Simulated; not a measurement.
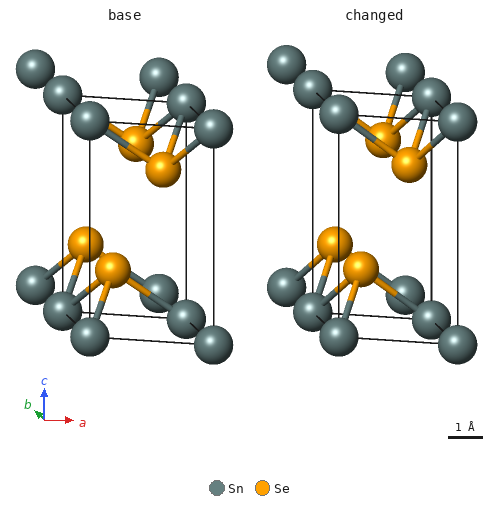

Left: a crystal of SnSe₂ (set up in P-3m1). Right: the same structure after one change, at the same scale. A ball-and-stick model of the cell of the calculation, repeated 1 × 2 × 1 with one cell outlined, seen slightly off an axis.

Theory: DFT r2SCAN, scalar-relativistic, plane waves, PAW. (plane-wave cutoff 500 eV; k-point mesh 12 × 12 × 4; occupations gaussian; smearing width 0.02 eV; no spin polarisation)

Q: What distinguishes the right structure from the left one?

A: Biaxial strain in the a–b plane, −4.0 %, is applied. The c axis and the atoms are relaxed.

Q: How do the computed properties respond?

A: Energy change: +39.0 meV per atom. Pressure: 0.0 GPa before, 4.0 GPa after. The principal stresses (compression positive) are 0.0 GPa along c and 6.0 GPa across it. The gap on the k-mesh goes from 1.04 to 0.75 eV. The volume changes by −5.0 %, with a = b 3.841 → 3.687 Å (−4.0 %), c 6.525 → 6.722 Å (+3.0 %). No atom moves by more than 0.005 Å relative to the cell. Near-neighbour distances before and after: Se–Sn 2.719 → 2.676 Å. The space group stays P-3m1 (No. 164).

Limits of the set-up: layers or molecules are held without a dispersion correction, so any spacing between them is unreliable.

Wall-clock times with 3 atoms in the input, where recorded: r2SCAN single point, 32 s on one thread of Intel Xeon at 2.5 GHz (Skylake/Cascade Lake); r2SCAN cell relaxation, 95 s on one thread of Arm Neoverse V2. The times give a sense of scale, and aren't a controlled comparison. The hosts were shared, so the times are rough. The program was a development build.
